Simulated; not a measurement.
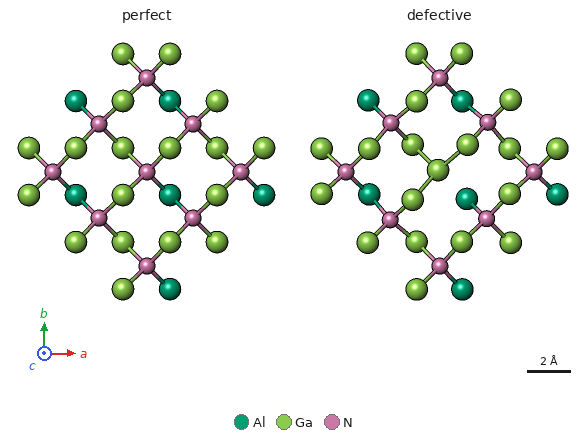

Left: perfect AlGa₃N₄. Right: the same region with one point defect, after relaxing the atoms in a supercell of 32 sites. The picture is a ball-and-stick view of the atoms within 6.0 Å of one point, in a slice 3.4 Å thick across the line of sight, seen along the c axis.

Method: DFT PBEsol, scalar-relativistic, plane waves, PAW. Set-up: plane-wave cutoff 420 eV; k-point mesh 2 × 2 × 2; occupations gaussian; smearing width 0.01 eV; mesh shifted by (0.5, 0.5, 0.5); no spin polarisation. The cell is small and the k-mesh coarse, so the numbers are rough. The axes drawn are those of the host's conventional cell.

**Which defect is it?**

A nitrogen atom is replaced by gallium.

The charge state of the cell is 0.

**How does the lattice respond?**

In the host the N atom has 1 Al at 1.90 Å, 3 Ga at 1.95 Å; the Ga atom ends with 3 Ga at 2.21 Å, 1 Al at 2.38 Å. Of the host's atoms, an aluminium atom moves furthest from its site, by 0.33 Å. The Ga atom itself moves about 0.15 Å from where it was put, the exact value depending on how a shift of the host is counted. Relaxing the atoms from the host's sites lowers the energy by 4.83 eV. At a tolerance of 0.02 Å the relaxed supercell has space group R3m.

Wall time of the runs with 32 atoms in the input, where recorded: PBEsol single point, 6.8 s; PBEsol relaxation, 87 s. They ran on 4 threads of Arm Neoverse V1. Launch command: `dft run input.yaml --threads 4 --pin off --max-ram 10240MiB --backend cpu --events-out ev --progress --plain --runs-dir out`. This isn't a like-for-like benchmark. The machines were shared with other jobs. The program was a development build.
